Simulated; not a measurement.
**Co₂Ge: density, localisation and related maps**

Input

```
crystal:
  lattice:
    - [3.9235165522, 0.0, 0.0]
    - [-1.9617582762, 3.3978650064, 0.0]
    - [0.0, 0.0, 4.9126723349]
  atoms:
    - { symbol: Ge, position: [0.6666666667, 0.3333333333, 0.75] }
    - { symbol: Ge, position: [0.3333333333, 0.6666666667, 0.25] }
    - { symbol: Co, position: [0.3333333333, 0.6666666667, 0.75], spin: 2.0 }
    - { symbol: Co, position: [0.0, 0.0, 0.0], spin: 2.0 }
    - { symbol: Co, position: [0.0, 0.0, 0.5], spin: 2.0 }
    - { symbol: Co, position: [0.6666666667, 0.3333333333, 0.25], spin: 2.0 }
hamiltonian:
  xc: r2scan
  pseudopotentials: { kind: paw }
magnetization:
  spin_polarized: true
kpoints:
  mp_grid: { grid: [8, 8, 6] }
scf:
  occupations: { method: fermi_dirac, width: 0.05 }
output:
  forces: true
  stress: true
  eigenvalues: true
  write_density: true
  write_potential: true
  elf: true
  volumetric_format: npy
```

Run with:

```sh
dft run input.yaml --threads 2 --pin off --max-ram 5632MiB --backend cpu --events-out ev --progress --plain --runs-dir out
```

Below, planes, directions and counts refer to the conventional cell (a = 3.92 Å, b = 3.92 Å, c = 4.91 Å, α = 90.00°, β = 90.00°, γ = 120.00°).

Space group P6₃/mmc; a structure from a database of computed crystals, not necessarily the ambient phase; computed pressure about 10 GPa in this cell; spin-polarised.

All numbers below come from Kohn-Sham DFT of a periodic cell, r2SCAN, built-in PAW.

In a PAW calculation such maps are meaningful between the atoms, not at the nuclei.

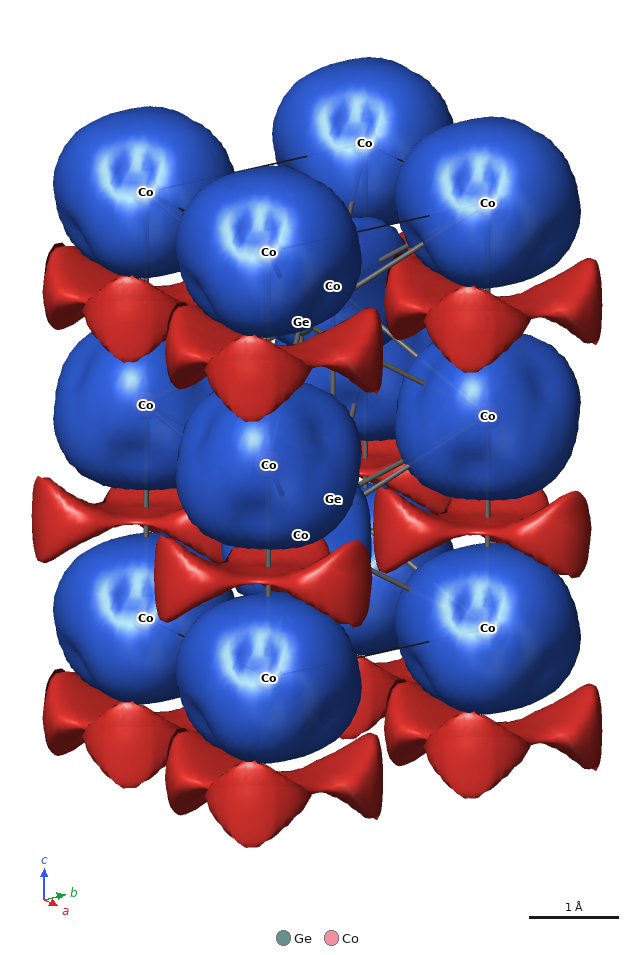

Figure 1. Isosurfaces of the spin density at +0.015 (blue) and −0.015 e/Å³ (red), seen slightly off an axis. Sticks mark near contacts.

Which atoms carry the moments, and with what signs?

The spin density sits on Co: +1.3 μB (×2) in one cell of 6 atoms, with smaller moments on other sites: Co (up to +0.30 μB): parallel moments (a ferromagnetic arrangement) in this solution. The cell of the calculation (6 atoms) carries 2.8 μB of net spin moment.

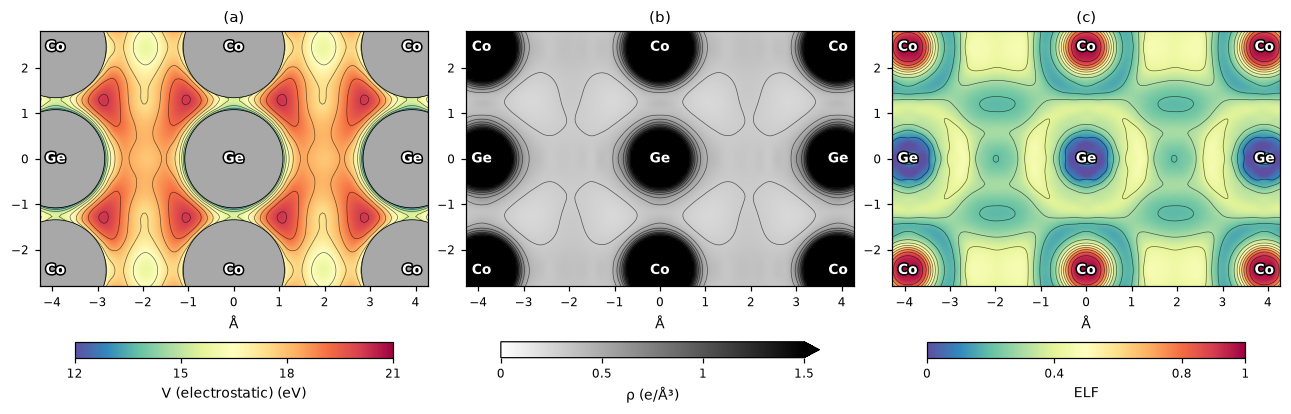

Figure 2. (a) electrostatic potential energy of an electron; (b) valence pseudo-density; (c) ELF on the (100) plane of the conventional cell. Grey discs cover the atomic cores in the potential map.

Describe what can be read from this map.

The plane passes through Ge and Co nuclei.
Co–Ge (2.46 Å): ρ at the midpoint is about 0.36 e/Å³; the ELF is about 0.35 at the midpoint.
Between the atoms the lowest density in this plane is 0.23 e/Å³.
The features right at Co lie inside the PAW spheres, where the map follows smoothed inner orbitals and isn't to be read closely.
Outside the cores the potential energy rises away from the atoms and is highest about 1.4 Å from the nearest atoms; its zero is arbitrary.

Does the calculation give a band gap?

It has no gap at the Fermi level at this level of theory.
